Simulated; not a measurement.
## Ta$_{2}$N: a changed input and its effect

System: Ta$_{2}$N (P-3m1, 3 atoms in the cell).
Method of run A: Kohn-Sham DFT of a periodic cell, LDA, built-in PAW, no spin polarisation.

The structure derives from a Materials Project entry. Text and figures count atoms from 1; the logs count them from 0 in places.

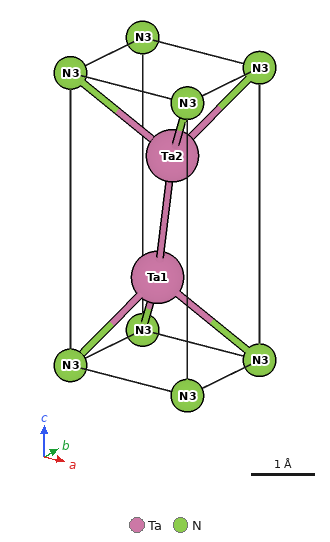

Figure 1. The structure as given in the input (ball-and-stick view of the cell of the calculation, seen slightly off an axis; atoms are numbered from 1 in the order of the input). Near neighbours in the crystal (not all of them lie inside the picture): Ta has 3 N at 2.15 Å and 12 Ta at 2.95 to 3.07 Å; N has 6 Ta at 2.15 Å.

## The input, run A
```yaml
crystal:
  lattice:
    - [3.0707906527, 0.0, 0.0]
    - [-1.5353953264, 2.6593827149, 0.0]
    - [0.0, 0.0, 4.8040242697]
  atoms:
    - { symbol: Ta, position: [0.3333333333, 0.6666666667, 0.254711] }
    - { symbol: Ta, position: [0.6666666667, 0.3333333333, 0.745289] }
    - { symbol: "N", position: [0.0, 0.0, 0.0] }
hamiltonian:
  xc: lda
  pseudopotentials: { kind: paw }
kpoints:
  mp_grid: { grid: [10, 10, 6] }
scf:
  occupations: { method: fermi_dirac, width: 0.05 }
output:
  forces: true
  stress: true
  eigenvalues: true
```

Launched with:
```bash
dft run input.yaml --threads 2 --pin off --max-ram 5632MiB --backend cpu --events-out ev --progress --plain --runs-dir out
```

Hardware: 2 threads of Arm Neoverse V1, 24 GiB of memory available, shared host.

## Output, shortened to warnings, some set-up lines, iterations and results (run A)
```
Basis set: ecut = 420 eV, 761 PW (Γ)
Symmetry: 12 space group operations
k-points: 72 of 600
Initial density: superposition of atomic densities (neutral atoms: chi_scale 0, normalization atom), corrected by the library's trained network
[...]
SCF iter   1: F=—  HF=-19742.008671 eV  |F-HF|=—  |Δ(HF+E_count)|=         —  Δρ=1.01e-2  dr2=3.84e-2  ethr=1.77e-3  ⟨swp⟩=6.0  Hψ=6546  notcnv=0
SCF iter   2: F=—  HF=-19742.000716 eV  |F-HF|=—  |Δ(HF+E_count)|=   7.96e-3  Δρ=5.01e-3  dr2=1.17e-2  ethr=1.24e-4  ⟨swp⟩=1.9  Hψ=2155  notcnv=0
SCF iter   3: F=—  HF=-19741.998114 eV  |F-HF|=—  |Δ(HF+E_count)|=   2.60e-3  Δρ=2.32e-3  dr2=2.72e-3  ethr=3.78e-5  ⟨swp⟩=1.9  Hψ=1570  notcnv=0
SCF iter   4: F=—  HF=-19741.997296 eV  |F-HF|=—  |Δ(HF+E_count)|=   8.18e-4  Δρ=3.35e-4  dr2=7.64e-5  ethr=8.78e-6  ⟨swp⟩=2.1  Hψ=1894  notcnv=0
SCF iter   5: F=—  HF=-19741.997279 eV  |F-HF|=—  |Δ(HF+E_count)|=   1.71e-5  Δρ=7.18e-5  dr2=1.48e-6  ethr=2.46e-7  ⟨swp⟩=2.0  Hψ=1973  notcnv=0
SCF iter   6: F=-19741.997279 eV  HF=-19741.997279 eV  |F-HF|=2.42e-8  |Δ(HF+E_count)|=   3.05e-7  Δρ=1.09e-5  dr2=4.88e-8  ethr=3.23e-10  ⟨swp⟩=4.1  Hψ=6869  notcnv=0
SCF 1 converged in 6 iterations: F = -19741.997279 eV  dr2 = 4.88e-8
SCF converged after 6 iterations
Free energy (F): -19741.997279 eV
Harris-Foulkes:  -19741.997279 eV  (|F-HF|=2.42e-8)
Internal energy: -19741.984014 eV  (E = F + TS)
E sigma→0 (E₀):  -19741.990646 eV
Entropy (-TS):   -0.013265 eV (-4.422 meV/atom)
Fermi energy:    20.079357 eV
--- Per-component energies (eV) ---
  E_band       = -163.773333
  E_kinetic    = 868.118514
  E_local      = -1212.740888  (includes V_loc(G=0)·N_el)
  E_nonlocal   = 87.121478
  E_hartree    = 418.939945
  E_xc         = -495.372651
  E_vxc        = -486.983813  (∫ρ·V_xc dr)
  E_paw        = -16416.515026  (= ΣΔE_a)
  E_vpaw       = -257.170571  (= ΣTr[D̂ρ^β])
  E_aug_tail   = 0.000445  (compensation charges beyond the density's cutoff)
  E_ewald      = -2992.133680
  E_core_change = 0.597850  (= ΣΔE_core)
  E_smearing   = -0.013265  (= −TS)
  E_closure    = -0.000000  (closes the sum)
  Σ components = -19741.997279   (vs F -19741.997279, Δ=0.00e0)
--- Forces (eV/Å), atoms counted from 1 ---
  atom   1  Ta     0.00000000     0.00000000    -0.21169768
  atom   2  Ta    -0.00000000    -0.00000000     0.21169768
  atom   3  N     -0.00000000     0.00000000     0.00000000
  max |Σ_I F_I| component: 5.55e-17 eV/Å
--- Stress (GPa, compression-positive) ---
       -3.362074      -0.000000      -0.000000
       -0.000000      -3.362074      -0.000000
       -0.000000       0.000000      -2.862528
  P = ⅓ Tr σ = -3.1956 GPa (-31.956 kbar)
```

For run B the input was changed thus:
```diff
-    - [3.0707906527, 0.0, 0.0]
-    - [-1.5353953264, 2.6593827149, 0.0]
-    - [0.0, 0.0, 4.8040242697]
+    - [3.0493158896, 0.0, 0.0]
+    - [-1.5246579448, 2.6407850245, 0.0]
+    - [0.0, 0.0, 4.7704285953]
```

How does run B compare with run A?

With the same functional and potentials, run B lies 0.14 meV per atom higher. The pressure goes from −3.20 to 3.48 GPa. The largest force goes from 0.212 to 0.077 eV/Å. The volume per atom goes from 13.08 to 12.80 Å³. The cell is scaled evenly with the atoms at fixed fractional positions, so −ΔP/Δ ln V estimates the bulk modulus midway between the two volumes: about 320 GPa. The SCF takes 7 iterations against 6. The plane waves at Γ go from 761 to 747.

## Output, shortened to warnings, some set-up lines, iterations and results (run B)
```
Basis set: ecut = 420 eV, 747 PW (Γ)
Symmetry: 12 space group operations
k-points: 72 of 600
Initial density: superposition of atomic densities (neutral atoms: chi_scale 0, normalization atom), corrected by the library's trained network
[...]
SCF iter   1: F=—  HF=-19742.008484 eV  |F-HF|=—  |Δ(HF+E_count)|=         —  Δρ=1.01e-2  dr2=3.80e-2  ethr=1.77e-3  ⟨swp⟩=5.9  Hψ=6532  notcnv=0
SCF iter   2: F=—  HF=-19742.000963 eV  |F-HF|=—  |Δ(HF+E_count)|=   7.52e-3  Δρ=5.65e-3  dr2=1.34e-2  ethr=1.22e-4  ⟨swp⟩=1.2  Hψ=2037  notcnv=0
SCF iter   3: F=—  HF=-19741.997468 eV  |F-HF|=—  |Δ(HF+E_count)|=   3.50e-3  Δρ=1.49e-3  dr2=2.45e-3  ethr=4.32e-5  ⟨swp⟩=2.3  Hψ=2429  notcnv=0
SCF iter   4: F=—  HF=-19741.996906 eV  |F-HF|=—  |Δ(HF+E_count)|=   5.62e-4  Δρ=4.12e-4  dr2=1.24e-4  ethr=7.89e-6  ⟨swp⟩=2.1  Hψ=2127  notcnv=0
SCF iter   5: F=—  HF=-19741.996873 eV  |F-HF|=—  |Δ(HF+E_count)|=   3.39e-5  Δρ=8.03e-5  dr2=1.20e-6  ethr=3.98e-7  ⟨swp⟩=2.0  Hψ=1934  notcnv=0
SCF iter   6: F=—  HF=-19741.996872 eV  |F-HF|=—  |Δ(HF+E_count)|=   1.48e-7  Δρ=1.38e-5  dr2=2.82e-8  ethr=3.23e-10  ⟨swp⟩=6.3  Hψ=6604  notcnv=0
SCF iter   7: F=-19741.996872 eV  HF=-19741.996872 eV  |F-HF|=3.42e-10  |Δ(HF+E_count)|=   1.29e-8  Δρ=1.78e-6  dr2=8.70e-10  ethr=9.11e-11  ⟨swp⟩=2.1  Hψ=4644  notcnv=0
SCF 1 converged in 7 iterations: F = -19741.996872 eV  dr2 = 8.70e-10
SCF converged after 7 iterations
Free energy (F): -19741.996872 eV
Harris-Foulkes:  -19741.996872 eV  (|F-HF|=3.42e-10)
Internal energy: -19741.983878 eV  (E = F + TS)
E sigma→0 (E₀):  -19741.990375 eV
Entropy (-TS):   -0.012995 eV (-4.332 meV/atom)
Fermi energy:    20.545332 eV
--- Per-component energies (eV) ---
  E_band       = -149.731238
  E_kinetic    = 870.722063
  E_local      = -1186.843696  (includes V_loc(G=0)·N_el)
  E_nonlocal   = 87.698494
  E_hartree    = 412.229809
  E_xc         = -496.226461
  E_vxc        = -488.070195  (∫ρ·V_xc dr)
  E_paw        = -16416.956631  (= ΣΔE_a)
  E_vpaw       = -257.698067  (= ΣTr[D̂ρ^β])
  E_aug_tail   = 0.000432  (compensation charges beyond the density's cutoff)
  E_ewald      = -3013.205738
  E_core_change = 0.597850  (= ΣΔE_core)
  E_smearing   = -0.012995  (= −TS)
  E_closure    = 0.000000  (closes the sum)
  Σ components = -19741.996872   (vs F -19741.996872, Δ=0.00e0)
--- Forces (eV/Å), atoms counted from 1 ---
  atom   1  Ta    -0.00000000     0.00000000    -0.07734928
  atom   2  Ta    -0.00000000    -0.00000000     0.07734928
  atom   3  N      0.00000000     0.00000000     0.00000000
  max |Σ_I F_I| component: 7.40e-17 eV/Å
--- Stress (GPa, compression-positive) ---
        3.276286      -0.000000       0.000000
        0.000000       3.276286      -0.000000
       -0.000000      -0.000000       3.890867
  P = ⅓ Tr σ = 3.4811 GPa (34.811 kbar)
```

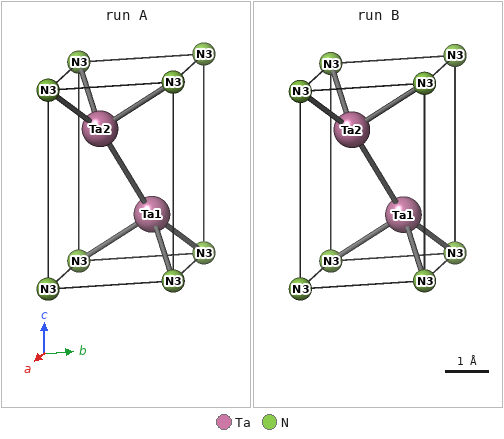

Figure 2. The two input geometries at one scale (ball-and-stick view of the cell of the calculation, seen slightly off an axis). The atoms keep their places relative to the cell (all moves are under 0.005 Å). Cell: a = b 3.071 → 3.049 Å (−0.7 %), c 4.804 → 4.770 Å (−0.7 %). Volume −2.1 %. Among the contacts that change: Ta1–Ta1 3.071 → 3.049 Å, Ta1–Ta2 3.022 → 3.001 Å, Ta1–N3 2.154 → 2.139 Å.

## The two runs side by side

| quantity | run A | run B |
| --- | --- | --- |
| outcome | converged | converged |
| free energy per atom (eV) | −6580.6658 | −6580.6656 |
| energy per atom, smearing taken to zero (eV) | −6580.6635 | −6580.6635 |
| gap on the mesh (eV) | 0.00 | 0.00 |
| pressure (GPa) | −3.20 | 3.48 |
| volume per atom (Å³) | 13.08 | 12.80 |
| largest force (eV/Å) | 0.212 | 0.077 |
| SCF iterations | 6 | 7 |
| irreducible k-points | 72 | 72 |
| plane waves at Γ | 761 | 747 |
| wall time (shared host) | 1.9 s | 2 s |

For both runs: Spin–orbit coupling is left out, which matters for Ta. The cell holds an odd number of electrons but the run has no spin polarisation.
